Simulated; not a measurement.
## Electronic structure of WSe2 in real space

```
W Se
1.0
     3.29721    0.00000    0.00000
    -1.64861    2.85547    0.00000
     0.00000    0.00000    7.18427
W Se
1 2
Direct
  0.00000 0.00000 0.00000
  0.33333 0.66667 0.23192
  0.33333 0.66667 0.76808
```

Space group P-6m2; a cell that goes back to a database of computed crystals (as listed there, or changed since), not necessarily the ambient phase; started from the database structure prototype, which need not be the ambient phase.

All numbers below come from DFT, PBE0, plane waves, PAW.

Core electrons are frozen (PAW), and the valence fields are smoothed inside the atomic spheres.

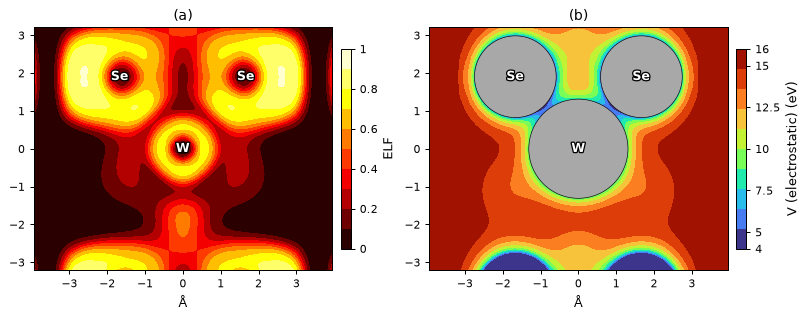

Figure 1. (a) ELF; (b) electrostatic potential energy of an electron on the (110) plane of the conventional cell. Grey discs cover the atomic cores in the potential map.

### What does the map show?

- The section cuts through W and Se sites.
- W–Se (2.53 Å): the ELF is about 0.55 at the midpoint.
- The features right at W lie inside the PAW spheres, where the map follows smoothed inner orbitals and isn't to be read closely.
- Outside the cores the potential energy rises away from the atoms and is highest about 2.6 Å from the nearest atoms; its zero is arbitrary.

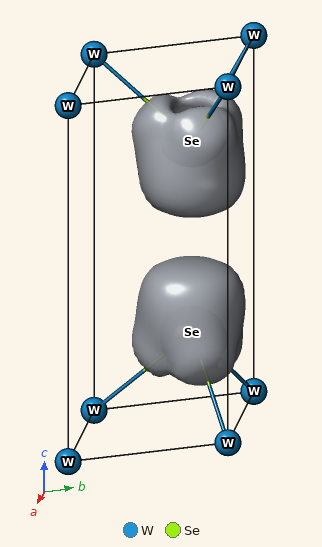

Figure 2. Isosurface of the ELF at 0.7 (grey), seen at an oblique angle. Core shells and regions of very low density are left out. Sticks mark near contacts.

### Identify the bonds, lone pairs and shells in this picture.

The ELF exceeds this value in two regions wrapped around Se (the valence shell of each), counted in one cell of 3 atoms. Regions shared between cells count once.

### Does the calculation give a band gap?

It is gapped, with a Kohn–Sham gap of 2.6 eV on the k-point mesh (the band edges may lie off the mesh, which would make the gap smaller).

Time and hardware: the PBE0 single point behind this (3 atoms in its input) took 96 s on 2 threads of Arm Neoverse V2, with a peak memory of 2 GiB. The command was `dft run input.yaml --threads 2 --pin off --max-ram 2211MiB --backend cpu --events-out ev --progress --plain --runs-dir out`. The host was shared with other jobs. The program was a development build.
